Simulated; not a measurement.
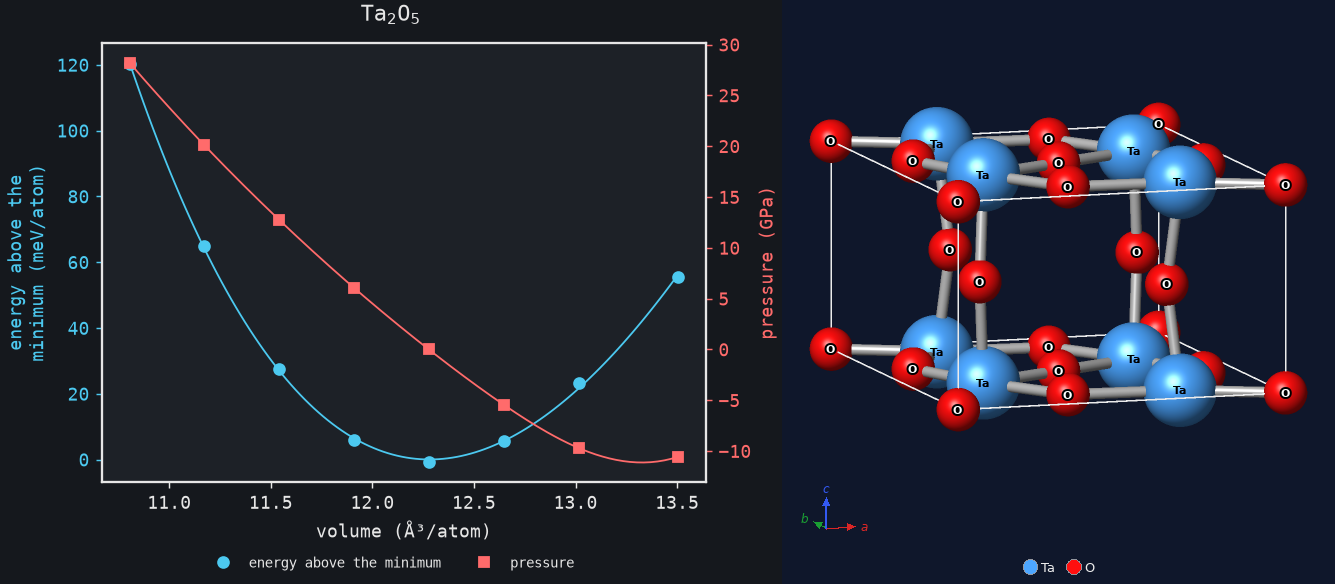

The picture above shows the energy above the minimum and pressure against volume for Ta₂O₅, space group Pbam (No. 55). The conventional cell is drawn beside the plot.

Starting cell:
```cif
data_structure
_symmetry_space_group_name_H-M 'P 1'
_symmetry_Int_Tables_number 1
_cell_length_a 6.1955
_cell_length_b 3.7869
_cell_length_c 7.3264
_cell_angle_alpha 90.000
_cell_angle_beta 89.999
_cell_angle_gamma 90.000
_cell_volume 171.89
loop_
_atom_site_label
_atom_site_type_symbol
_atom_site_fract_x
_atom_site_fract_y
_atom_site_fract_z
_atom_site_occupancy
Ta1 Ta 0.97940 0.00000 0.98805 1
Ta2 Ta 0.03131 0.00000 0.48805 1
Ta3 Ta 0.53131 0.00000 0.22736 1
Ta4 Ta 0.47940 0.00000 0.72736 1
O1 O 0.95369 0.50000 0.94957 1
O2 O 0.05704 0.50000 0.44957 1
O3 O 0.55701 0.50000 0.26585 1
O4 O 0.45369 0.50000 0.76587 1
O5 O 0.25534 0.00000 0.10772 1
O6 O 0.86586 0.00000 0.24738 1
O7 O 0.75537 0.00000 0.60772 1
O8 O 0.36588 0.00000 0.46806 1
O9 O 0.14485 0.00000 0.74738 1
O10 O 0.64485 0.00000 0.96805 1
```

Calculation: third-order Birch-Murnaghan fit to density functional energies at scaled volumes of the given relaxed cell, shape and atoms relaxed at each volume (as far as symmetry leaves them free); energies count from the fitted minimum; plane waves with PAW datasets, Γ-centred k mesh. Level: PBEsol, no spin polarisation.

- wave cutoff: 420 eV
- k mesh: 6×8×4
- occupations: Gaussian
- smearing width: 0.02 eV

Q: What equilibrium volume and bulk modulus follow from the curve?

A: A third-order Birch–Murnaghan fit gives V0 = 12.28 Å³/atom, B0 = 174 GPa and B′ = 4.2.

Q: How does the pressure vary with volume?

A: It falls from 28.20 GPa at volume 10.805 Å³/atom to −10.56 GPa at 13.506 Å³/atom, and changes sign near 12.28 Å³/atom.

Keep in mind: poor fit; structure snapped to symmetry.

Wall times with 14 atoms in the input, where recorded: PBEsol fixed-volume relaxation (7 runs), 37 to 79 s each; PBEsol cell relaxation, 3.6 min. They ran on 4 threads of virtual AMD Turin (Zen 5). Launch command: `dft run input.yaml --threads 4 --pin off --max-ram 10240MiB --backend cpu --events-out ev --progress --plain --runs-dir out`. The times give a sense of scale, and aren't a controlled comparison. The hosts were shared, and the program was a development build.
